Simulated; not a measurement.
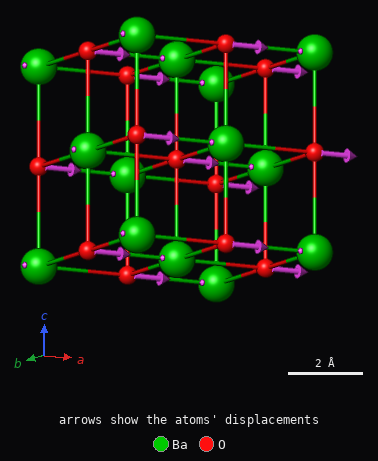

One vibrational mode of solid BaO at the zone centre. The pink arrows give the relative displacements of the atoms. The picture is a ball-and-stick view of the conventional cell (4 times the calculation's cell), seen from a free direction. Lengths and directions refer to the drawn axes.

The calculation used an electronic-structure code, DFT PBEsol, scalar-relativistic, plane waves, PAW. (plane-wave cutoff 420 eV; k-point mesh 8 × 8 × 8; occupations fixed; no spin polarisation)

Frequencies are those without the non-analytic (LO–TO) term.

**What mode is this, and where does it lie in the spectrum?**

This is the T₁u mode (triply degenerate; one member of the set is drawn) at 77 cm⁻¹, the only optical level, infrared-active by symmetry. The O sublattice moves against the Ba sublattice, along a; it stretches short Ba–O bonds (2.74 Å); the kinetic energy is shared as O 90 %, Ba 10 %. Its infrared intensity is 37 (D/Å)²/amu for the set. The value is the transverse one; the longitudinal partner lies at 394 cm⁻¹.

Time and hardware: the PBEsol phonon run behind this took 25 s of wall time on one thread of Intel Xeon Platinum 8259CL (Skylake/Cascade Lake), with a peak memory of 0.57 GiB. The host was shared, so the time is rough. The program was a development build.
